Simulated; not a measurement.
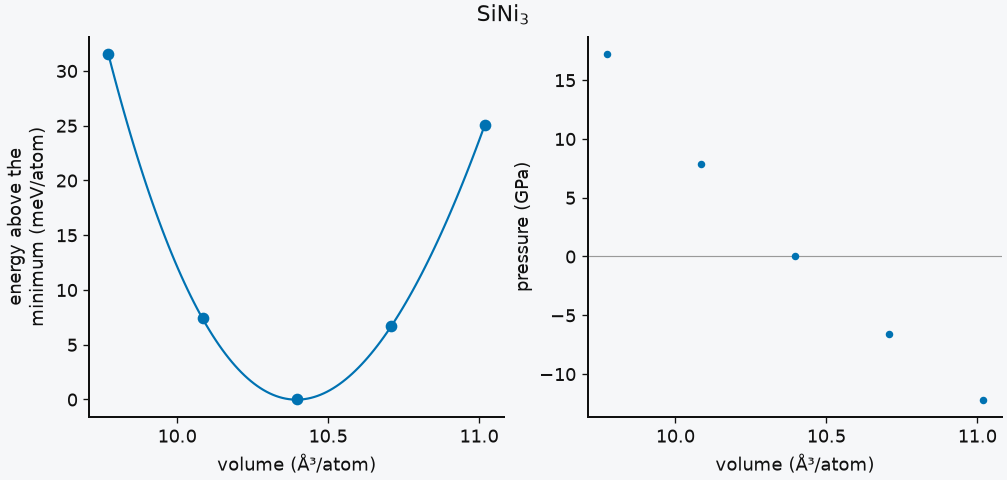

Plotted: energy above the minimum and pressure against volume for SiNi₃, space group Pm-3m (No. 221).

Cell as given: a = 3.465 Å, b = 3.465 Å, c = 3.465 Å, α = 90.00°, β = 90.00°, γ = 90.00°; 4 atoms.

Method: third-order Birch-Murnaghan fit to density functional energies at scaled volumes of the given relaxed cell, shape and atoms relaxed at each volume (as far as symmetry leaves them free); energies count from the fitted minimum; plane waves with PAW datasets, Γ-centred k mesh. Level: r2SCAN, no spin polarisation.

| setting | value |
| --- | --- |
| wave cutoff | 500 eV |
| k mesh | 12×12×12 |
| occupations | Gaussian |
| smearing width | 0.1 eV |

The numbers behind the figure:

```json
{"volume (Å³/atom)": "9.772", "energy above the minimum (meV/atom)": "31.5", "pressure (GPa)": "17.22"}
{"volume (Å³/atom)": "10.084", "energy above the minimum (meV/atom)": "7.4", "pressure (GPa)": "7.87"}
{"volume (Å³/atom)": "10.396", "energy above the minimum (meV/atom)": "0.0", "pressure (GPa)": "0.00"}
{"volume (Å³/atom)": "10.708", "energy above the minimum (meV/atom)": "6.7", "pressure (GPa)": "-6.62"}
{"volume (Å³/atom)": "11.020", "energy above the minimum (meV/atom)": "25.1", "pressure (GPa)": "-12.18"}
```

Limits of the calculation: no spin polarisation, a magnetic state may lie lower.

Wall times with 4 atoms in the input, where recorded: r2SCAN single point (4 runs), 7.6 to 10 s each; r2SCAN cell relaxation, 31 s. They ran on one thread of Intel Xeon Platinum 8581C (Emerald Rapids). Launch command: `dft run input.yaml --threads 1 --pin off --max-ram 2560MiB --backend cpu --events-out ev --progress --plain --runs-dir out`. This isn't a like-for-like benchmark. The hosts were shared, and the program was a development build.
